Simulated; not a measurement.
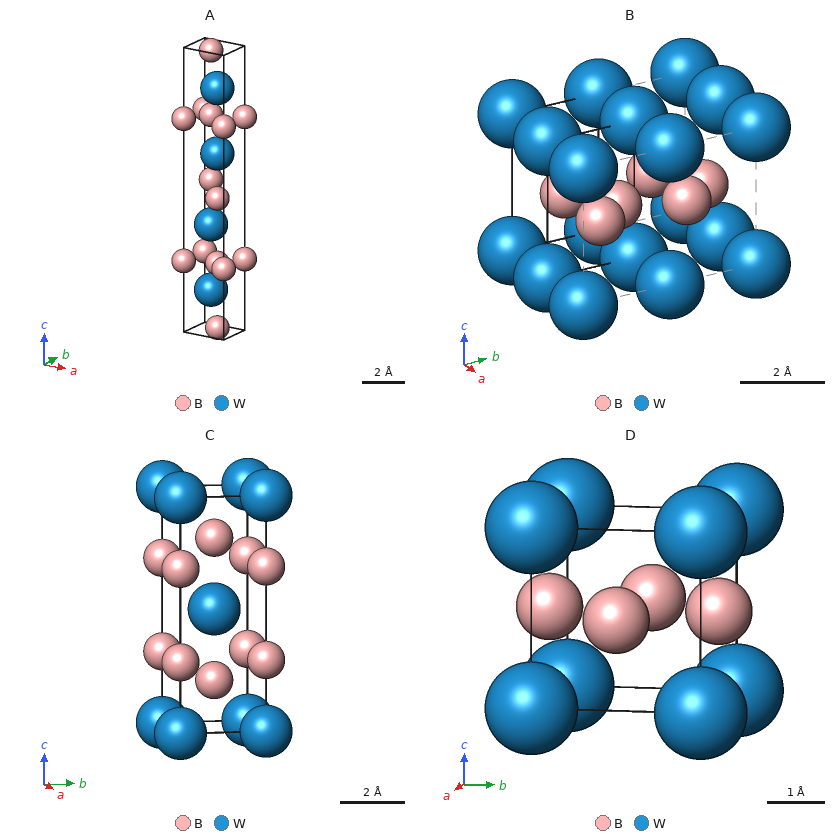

Four structures of B2W, each relaxed to rest (conventional cells in solid outline, small ones repeated, each panel with its own scale). Method: DFT PBE, scalar-relativistic, plane waves, PAW, without spin polarisation.

Question: Name the structure in each panel.

Answer: A: 12 atoms a cell on a primitive hexagonal lattice, P6_3/mmc; B: AlB₂ type, P6/mmm; C: 6 atoms a cell on a body-centred tetragonal lattice, I4/mmm; D: 3 atoms a cell on a primitive tetragonal lattice, P4/mmm.

Question: Which of these is lowest in energy, and how far above it do the others lie?

Answer: A, then B (+255 meV/atom), D (+611 meV/atom) and C (+849 meV/atom), energies at zero smearing.

Question: Collect the results in a table.

Answer:
| panel | structure | E − E(lowest) (meV/atom) | volume (Å³/atom) | gap (eV) |
| --- | --- | --- | --- | --- |
| A | P6_3/mmc | 0 | 9.2 | metal |
| B | P6/mmm | 255 | 8.9 | metal |
| D | P4/mmm | 611 | 10.3 | metal |
| C | I4/mmm | 849 | 9.5 | metal |

Some of these may be structure types tried for this composition rather than known phases, and the most stable form need not be among them. Gaps are taken on the k-mesh, the band path or extra points of each run.

Timing: 4 timed runs behind this (PBE cell relaxation; inputs of 3 to 12 atoms) took 2.3 s to 1.7 min of wall time each, on 1 to 8 threads of various AMD EPYC and Intel Xeon processors (where recorded). Some hosts were shared with other jobs. The program was a development build.
